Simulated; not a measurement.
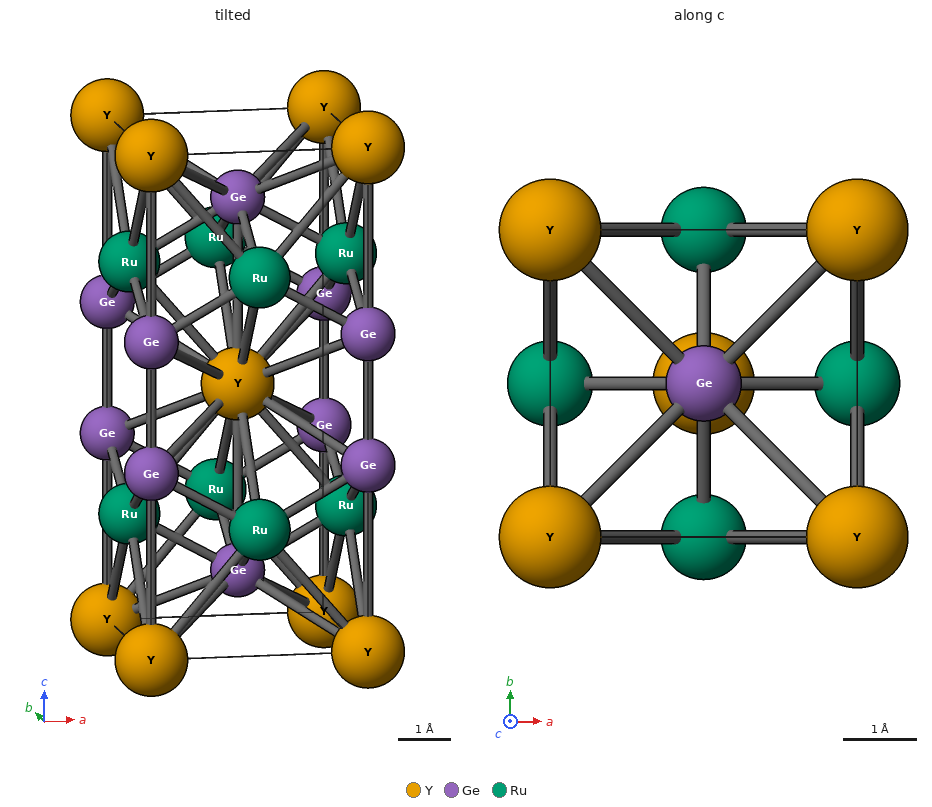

Drawn in the ball-and-stick manner and seen slightly off an axis and along the c axis. Lines trace the edges of the conventional unit cell. Cell: a = 4.26 Å, b = 4.26 Å, c = 9.89 Å, α = 90.00°, β = 90.00°, γ = 90.00°.

The structure was taken from a structure as deposited in the Crystallography Open Database. Earlier steps of the study may have refined or changed the cell and positions. It was run through an electronic-structure code as a DFT input.

> Characterise what is shown.

Chemical formula YGe₂Ru₂. The lattice is body-centred tetragonal and the space group I4/mmm (No. 139). The prototype is ThCr₂Si₂ type. One cell contains 2 Y, 4 Ge, 4 Ru, 10 atoms in all. About every Y there are ten Ge and eight Ru (about 3.3 to 3.7 Å to Ge, 3.3 Å to Ru). The Ge atoms are each bonded to five Y, four Ru and one Ge (about 3.3 to 3.7 Å to Y, 2.4 Å to Ru, 2.6 Å to Ge). Some metal-metal contacts may not be counted. The bonds build a three-dimensional framework.

Setup: DFT r2SCAN, scalar-relativistic, plane waves, PAW; cutoff 500 eV, k-points about 0.17 Å⁻¹ apart, Gaussian smearing of 0.1 eV, no spin polarisation.

> Is it conducting or gapped at this level?

No gap: in this calculation bands cross the Fermi level.

> What does a Bader analysis give?

Y +1.81 e; Ge -0.23 e; Ru -0.67 e.

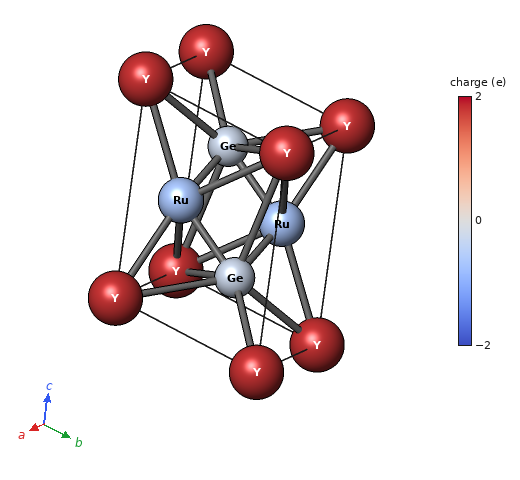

The atoms coloured by those charges. The run's cell of 5 atoms is drawn in a reduced setting, so axes and origin can differ from the first picture.

> Can this geometry be taken as optimised?

No. The largest force is 0.29 eV/Å, on Ge. The pressure is -3.1 GPa, so the cell would contract.

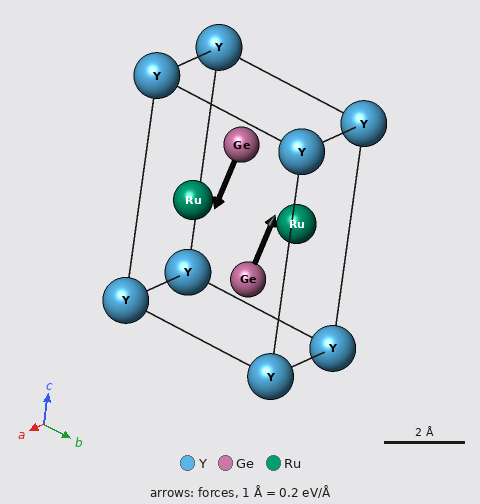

The forces as arrows. The run's cell of 5 atoms is drawn in a reduced setting, so axes and origin can differ from the first picture.

Run time: the r2SCAN single point behind this (5 atoms in its input) took 11 min of wall time on one thread of Intel Xeon at 2.5 GHz (Skylake/Cascade Lake), with a peak memory of 1.8 GiB. Command: `dft run input.yaml --threads 1 --pin off --max-ram 2560MiB --backend cpu --events-out ev --progress --plain --runs-dir out`. The host was shared, so the time is rough. The program was a development build.
